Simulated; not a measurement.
## Geometry relaxation of PbF$_{2}$ (part 2 of 2)

PbF$_{2}$ (Fm-3m, 3 atoms in the cell); DFT, PBE, PAW with the program's default frozen-core files, scalar-relativistic, no spin polarisation; cutoff 420 eV, 8×8×8 k-mesh, Fermi–Dirac smearing of 0.02 eV. The structure derives from an entry of the Crystallography Open Database. It belongs to a series of runs on one base structure; here: cell and atoms relaxed, PAW files.

Geometry of the input (Å; fractional positions):
```
0.0000  2.9637  2.9637
2.9637  0.0000  2.9637
2.9637  2.9637  0.0000
Pb 0.0000  0.0000  0.0000
F  0.2500  0.2500  0.2500
F  0.7500  0.7500  0.7500
```

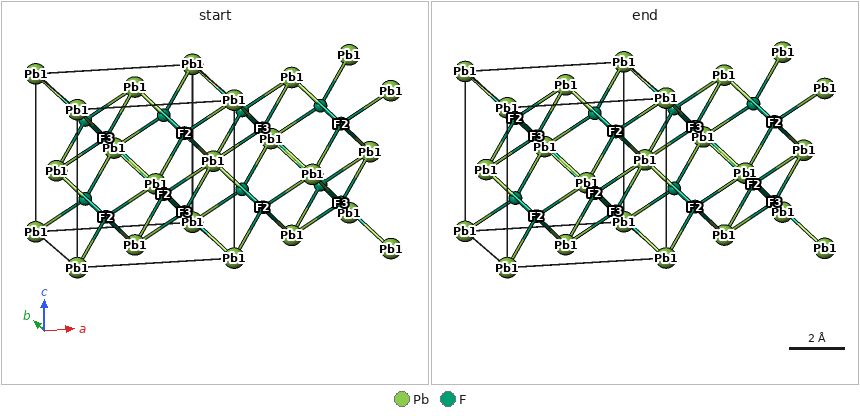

Fig. 1: Before (left) and after (right) the relaxation, at one scale (ball-and-stick view of the cell 4 times as large as that of the calculation, set on its symmetry axes, repeated 2 × 1 × 1, seen slightly off an axis). The atoms keep their places relative to the cell (all moves are under 0.005 Å). Cell: a = b = c 5.927 → 6.000 Å (+1.2 %). Volume +3.7 %. Among the contacts that change: Pb1–F2 2.567 → 2.598 Å. The space group stays Fm-3m (No. 225). The energy falls by 15.6 meV per cell of the calculation in 4 geometry steps. All forces vanish by symmetry, so only the cell relaxes. The pressure goes from 2.68 to 0.03 GPa. 1 further SCF at an unchanged geometry re-selected the plane-wave basis for the new cell. The energy change given includes the shifts at the re-selections in mid-walk, which come without any move. A last SCF at the same geometry on a re-selected plane-wave basis shifts the energy by −0.3 meV per cell of the calculation. (Atoms are counted from 1 in the order of the input.)

```
basis re-selected at this cell: Δ(F+E_penalty+E_count) = -2.730e-4 eV, ΔP = +0.007 GPa vs the last step (what re-selecting the basis moved, of the pressure what is left beyond the Pulay correction that the steps carried, after the strain that the cell walked since its last selection, with what the two solves' SCF thresholds leave and, on support functions, any second-order correction that the steps lacked; it is no measure of the basis error at this ecutwfc). This SCF's stress stands 2.73e-2 GPa from its target on what of the cell is left free (relax.cell.stress_tol is 5.00e-2 GPa) and its largest allowed force component is 6.94e-17 eV/Å (relax.f_tol is 5.00e-3 eV/Å): within both
SCF converged after 5 iterations
Free energy (F): -13524.711659 eV
Harris-Foulkes:  -13524.711659 eV  (|F-HF|=1.46e-11)
Internal energy: -13524.711659 eV  (E = F + TS)
E sigma→0 (E₀):  -13524.711659 eV
Fermi energy:    6.715160 eV
--- Per-component energies (eV) ---
  E_band       = -134.290328
  E_kinetic    = 697.374637
  E_local      = -2293.745529  (includes V_loc(G=0)·N_el)
  E_nonlocal   = 496.865343
  E_hartree    = 880.740988
  E_xc         = -381.420505
  E_vxc        = -337.825461  (∫ρ·V_xc dr)
  E_paw        = -10801.638218  (= ΣΔE_a)
  E_vpaw       = -458.445412  (= ΣTr[D̂ρ^β])
  E_aug_tail   = 0.004121  (compensation charges beyond the density's cutoff)
  E_ewald      = -2122.892495
  E_smearing   = -0.000000  (= −TS)
  E_closure    = 0.000000  (closes the sum)
  Σ components = -13524.711659   (vs F -13524.711659, Δ=0.00e0)
--- Forces (eV/Å), atoms counted from 1 ---
  atom   1  Pb    -0.00000000     0.00000000     0.00000000
  atom   2  F      0.00000000     0.00000000     0.00000000
  atom   3  F     -0.00000000    -0.00000000    -0.00000000
  max |Σ_I F_I| component: 9.25e-18 eV/Å
--- Stress (GPa, compression-positive) ---
        0.027336      -0.000000      -0.000000
       -0.000000       0.027336      -0.000000
       -0.000000      -0.000000       0.027336
  P = ⅓ Tr σ = 0.0273 GPa (0.273 kbar)
--- Band table (eV; the first three rows and the last of 29) ---
  k-point 0: bands = ["-16.3351", "-15.7787", "-9.9308", "-9.9308", "-9.9308", "-9.8875", "-9.8875", "-0.1488", "2.2286", "2.2286", "2.2286", "2.7147", "2.7147", "2.7147", "11.2126", "11.2126", "11.2126", "15.0254"]
  k-point 1: bands = ["-16.3082", "-15.8030", "-9.9256", "-9.9256", "-9.9034", "-9.8873", "-9.8873", "-0.3700", "2.1097", "2.2018", "2.2018", "2.6904", "2.6904", "3.0782", "10.6981", "11.3299", "11.3299", "15.8961"]
  k-point 2: bands = ["-16.2374", "-15.8662", "-9.9182", "-9.9182", "-9.8816", "-9.8816", "-9.8391", "-0.7985", "1.9397", "2.1378", "2.1378", "2.6304", "2.6304", "3.7247", "9.9893", "11.6163", "11.6163", "17.1858"]
  k-point 28: bands = ["-16.0367", "-16.0367", "-9.9044", "-9.8788", "-9.8565", "-9.7967", "-9.7967", "-1.6766", "1.0562", "2.0465", "2.0465", "3.0597", "3.1674", "4.4776", "10.4786", "10.4786", "11.8953", "14.6403"]
--- Relaxed structure (5 steps of the walk, 5 accepted, 2 SCFs on fresh bases) ---
  F+E_penalty+E_count = -13524.71165919 eV   max|allowed force component| = 6.939e-17 eV/Å   (the final SCF, on the basis selected at the relaxed cell)
  cell:  # Å, volume = 53.9983 Å³
    - [-9.665283818249727e-34, 2.999968694403461, 2.999968694403461]
    - [2.999968694403461, -2.940985045901833e-33, 2.999968694403461]
    - [2.999968694403461, 2.999968694403461, -2.2419636944740597e-33]
  atoms:
    - { symbol: Pb, position: [-3.834359875380178e-34, 3.670769546370615e-34, 6.920858100124397e-34] }
    - { symbol: F, position: [0.25, 0.25, 0.25] }
    - { symbol: F, position: [0.7499999999999999, 0.7499999999999999, 0.7499999999999999] }
```

## File rho_z.tsv
```
# z_ang	rho[e/angstrom^3]
# format = dft-planar-average/11
# lattice	-0.000000000	2.999968694	2.999968694
# lattice	2.999968694	-0.000000000	2.999968694
# lattice	2.999968694	2.999968694	-0.000000000
# sites	3
# site	82	0.000000000	0.000000000	-0.000000000
# site	9	1.499984347	1.499984347	1.499984347
# site	9	4.499953042	4.499953042	4.499953042
0.000000	7.896075e-1
0.141420	7.720091e-1
0.282840	7.286692e-1
0.424260	6.848667e-1
0.565680	6.670619e-1
0.707099	6.813514e-1
0.848519	7.065541e-1
0.989939	7.084337e-1
1.131359	6.607645e-1
1.272779	5.598707e-1
1.414199	4.270401e-1
1.555619	2.972092e-1
1.697039	1.983897e-1
1.838458	1.373523e-1
1.979878	1.057275e-1
2.121298	9.583484e-2
2.262718	1.057275e-1
2.404138	1.373523e-1
2.545558	1.983897e-1
2.686978	2.972092e-1
2.828398	4.270401e-1
2.969817	5.598707e-1
3.111237	6.607645e-1
3.252657	7.084337e-1
3.394077	7.065541e-1
3.535497	6.813514e-1
3.676917	6.670619e-1
3.818337	6.848667e-1
3.959757	7.286692e-1
4.101177	7.720091e-1
```

## Trajectory as extended XYZ (Å, eV, eV/Å), 7 frames, from step=1 to step=7
```
3
Lattice="0.0000 2.9637 2.9637 2.9637 0.0000 2.9637 2.9637 2.9637 0.0000" Properties=species:S:1:pos:R:3:forces:R:3 step=1 energy=-13524.69578 pressure_GPa=2.68
Pb    0.0000    0.0000    0.0000    0.0000   0.0000   0.0000
F     1.4818    1.4818    1.4818    0.0000   0.0000   0.0000
F     4.4455    4.4455    4.4455    0.0000   0.0000   0.0000
3
Lattice="0.0000 3.0255 3.0255 3.0255 0.0000 3.0255 3.0255 3.0255 0.0000" Properties=species:S:1:pos:R:3:forces:R:3 step=2 energy=-13524.69035 pressure_GPa=-2.08
Pb    0.0000    0.0000    0.0000    0.0000   0.0000   0.0000
F     1.5128    1.5128    1.5128    0.0000   0.0000   0.0000
F     4.5383    4.5383    4.5383    0.0000   0.0000   0.0000
3
Lattice="0.0000 2.9979 2.9979 2.9979 0.0000 2.9979 2.9979 2.9979 0.0000" Properties=species:S:1:pos:R:3:forces:R:3 step=3 energy=-13524.70492 pressure_GPa=-0.09
Pb    0.0000    0.0000    0.0000    0.0000   0.0000   0.0000
F     1.4989    1.4989    1.4989    0.0000   0.0000   0.0000
F     4.4968    4.4968    4.4968    0.0000   0.0000   0.0000
3
Lattice="0.0000 2.9967 2.9967 2.9967 0.0000 2.9967 2.9967 2.9967 0.0000" Properties=species:S:1:pos:R:3:forces:R:3 step=4 energy=-13524.70511 pressure_GPa=-0.00
Pb    0.0000    0.0000    0.0000    0.0000   0.0000   0.0000
F     1.4984    1.4984    1.4984    0.0000   0.0000   0.0000
F     4.4951    4.4951    4.4951    0.0000   0.0000   0.0000
3
Lattice="0.0000 2.9967 2.9967 2.9967 0.0000 2.9967 2.9967 2.9967 0.0000" Properties=species:S:1:pos:R:3:forces:R:3 step=5 energy=-13524.71174 pressure_GPa=0.25
Pb    0.0000    0.0000    0.0000    0.0000   0.0000   0.0000
F     1.4984    1.4984    1.4984    0.0000   0.0000   0.0000
F     4.4951    4.4951    4.4951    0.0000   0.0000   0.0000
3
Lattice="0.0000 3.0000 3.0000 3.0000 0.0000 3.0000 3.0000 3.0000 0.0000" Properties=species:S:1:pos:R:3:forces:R:3 step=6 energy=-13524.71139 pressure_GPa=0.02
Pb    0.0000    0.0000    0.0000    0.0000   0.0000   0.0000
F     1.5000    1.5000    1.5000    0.0000   0.0000   0.0000
F     4.5000    4.5000    4.5000    0.0000   0.0000   0.0000
3
Lattice="0.0000 3.0000 3.0000 3.0000 0.0000 3.0000 3.0000 3.0000 0.0000" Properties=species:S:1:pos:R:3:forces:R:3 step=7 energy=-13524.71166 pressure_GPa=0.03
Pb    0.0000    0.0000    0.0000    0.0000   0.0000   0.0000
F     1.5000    1.5000    1.5000    0.0000   0.0000   0.0000
F     4.5000    4.5000    4.5000    0.0000   0.0000   0.0000
```

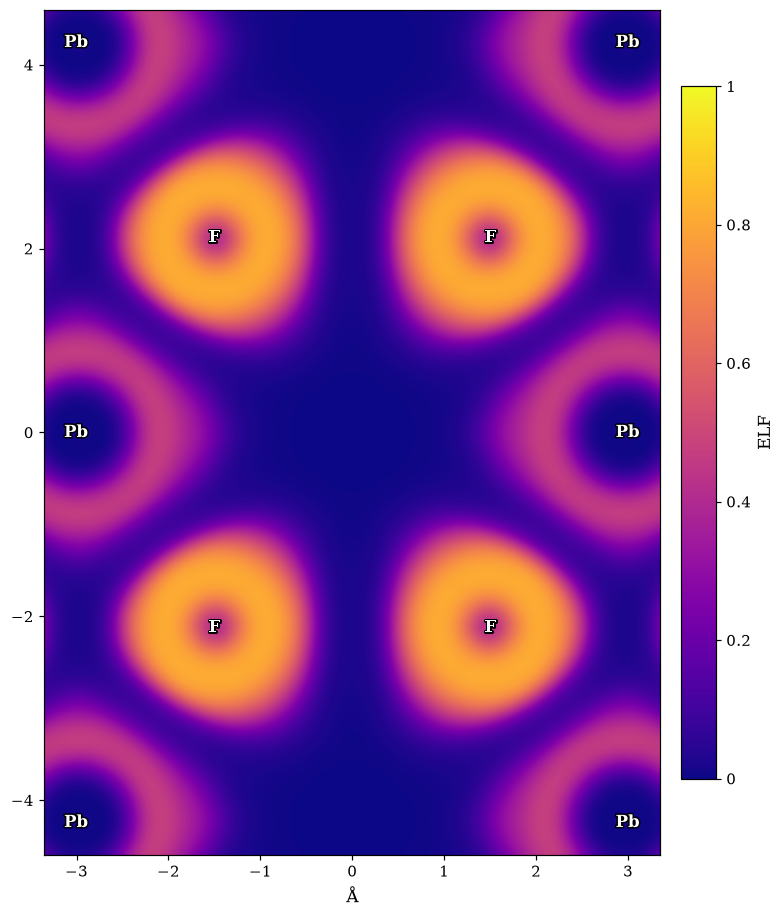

Fig. 2: ELF on the (011) plane of the conventional cell. The section cuts through Pb and F sites. The plotted fields are those of the smooth pseudo-waves, so they aren't physical inside the PAW spheres.

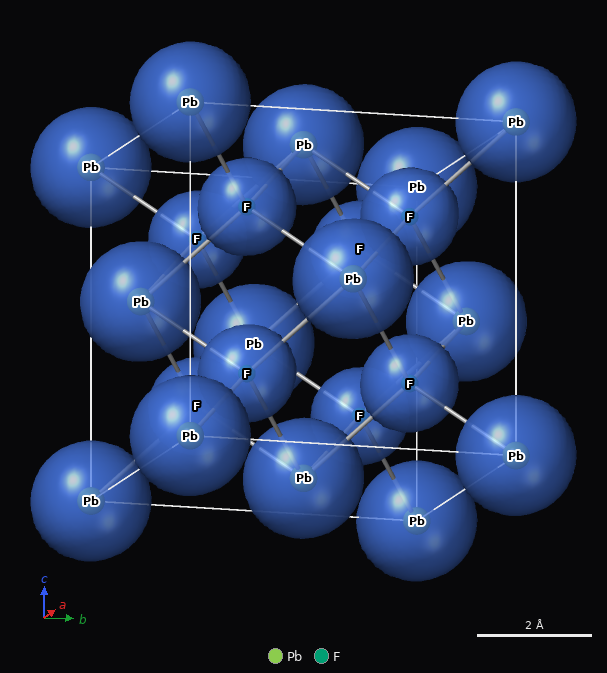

Fig. 3: Isosurface of the valence electron density at 0.5 e/Å³ (blue), seen at an oblique angle. Sticks mark near contacts. The outline is the cell set on symmetry axes. At this value the density breaks into separate islands; it holds about 80 % of the electrons treated as valence (semicore included). It is pinched off along the Pb–F (2.60 Å) contacts. On the grid the lowest density along these lines, outside the cores, is 0.21 e/Å³ (Pb–F, 2.60 Å).

## Key numbers

```csv
quantity,value
outcome,converged
space group (tolerance 0.01 Å),Fm-3m (225)
electrons treated,28
free energy,−13524.7117 eV
Fermi energy,6.715 eV
gap on the k-point mesh,4.42 eV
pressure,0.03 GPa
final volume,54.00 Å³
largest force (length of the vector) at the end,under 0.001 eV/Å
final cell,"a = 4.243 Å, b = 4.243 Å, c = 4.243 Å, α = 60.00°, β = 60.00°, γ = 60.00°"
hardware,"1 thread of Arm Neoverse N1, 24 GiB of memory available, shared host"
wall time,18 s
peak memory,0.32 GiB
```

Spin–orbit coupling is left out, which matters for Pb.
